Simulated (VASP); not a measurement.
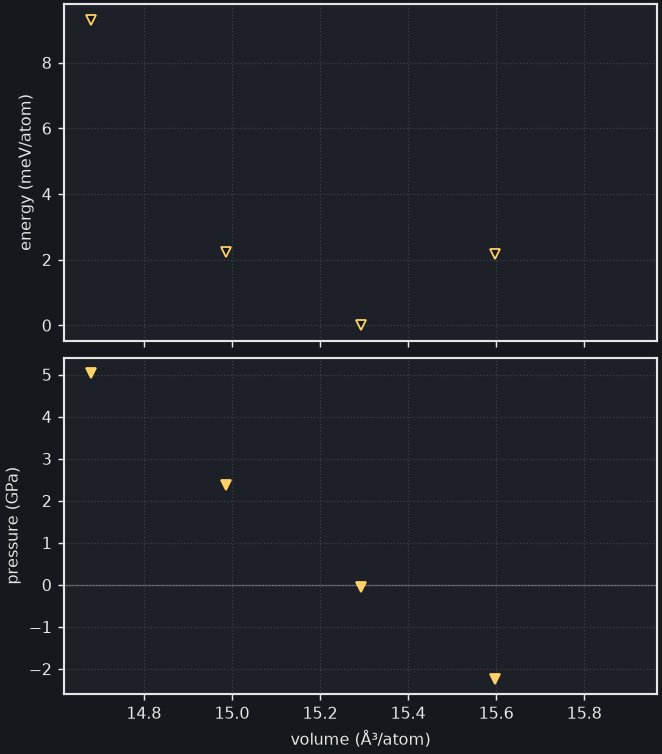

The figure shows the energy and pressure against volume for TiAl₃, space group I4/mmm (No. 139).

Cell as given: a = 5.023 Å, b = 5.023 Å, c = 5.023 Å, α = 135.60°, β = 135.60°, γ = 64.60°; 4 atoms.

Method: plane-wave DFT, no spin polarisation; energies at scaled volumes of the given cell, shape and fractions fixed, counted from the fit's minimum, third-order Birch-Murnaghan fit (VASP 6.6.1). Level: PBE with D3(BJ).

- k mesh: 8×8×8
- occupations: Fermi–Dirac
- smearing width: 0.05 eV
- potentials: VASP PAW PBE potentials, recommended
- wave cutoff: 520 eV

The point at volume 15.90 Å³/atom is left out of the plot. What does the calculation give there?

```
volume (Å³/atom)  energy (meV/atom)  pressure (GPa)
           15.90               8.28           -4.21
```

Keep in mind: the atomic fractions, and in a volume scan the shape, are frozen while scaling, which makes layered, chain and framework solids too stiff.

Run times: 6 timed runs behind this (PBE+D3(BJ) equation of state; inputs of 4 atoms) needed 34 s to 2.9 min of wall time each (median 36 s), on 2 MPI ranks of AMD EPYC 7R43 (Zen 3). Launch command: `mpirun -np 2 vasp_std > vasp.out`. The hosts were shared with other jobs, which can slow a run.
